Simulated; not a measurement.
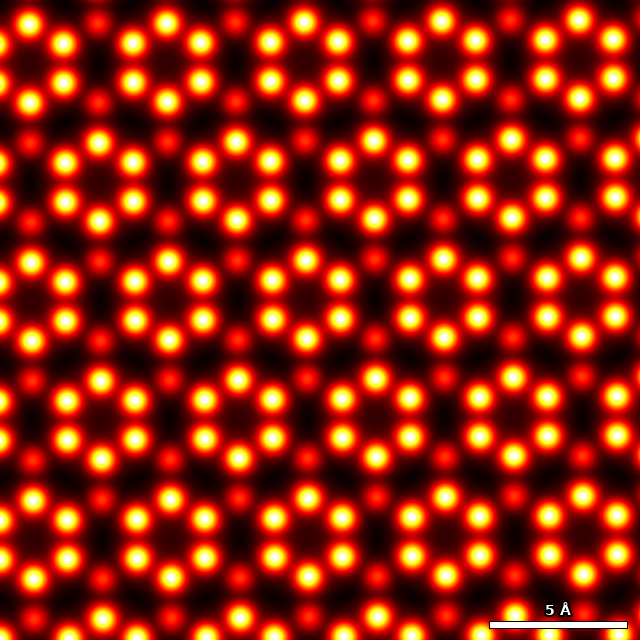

Z-contrast image of AlNi3. Simulation: incoherent imaging, intensity Z^1.6 per atom, probe width 0.69 Å, thin sample. The probe carries 25 % of its weight in a tail 2.5 times as wide. The display is stretched by a gamma of 0.65; percentages refer to the linear signal.

Question: Measure the repeat of the pattern.

Answer: The pattern repeats on a hexagonal net with a repeat of 5.1 Å.

Question: Which plane group does this projection have?

Answer: p6mm: sixfold points with mirror lines through them.

Question: How many columns does the smallest repeating cell hold, and how many levels of brightness?

Answer: 8 columns in the primitive cell of 22.3 Å², with 2 levels of brightness (about 100, 30 % of the brightest, counted from the darkest point).

The crystal is AlNi3 (P6_3/mmc, No. 194) seen along [001]. Model: coordinates from a relaxation with DFT PBE, scalar-relativistic, plane waves, PAW.

The PBE cell relaxation behind this (8 atoms in its input) took 9 min on one thread (processor not recorded). Launch command: `dft run input.yaml --threads 1 --pin off --max-ram 2560MiB --backend cpu --events-out ev --progress --plain --runs-dir out`. The program was a development build.
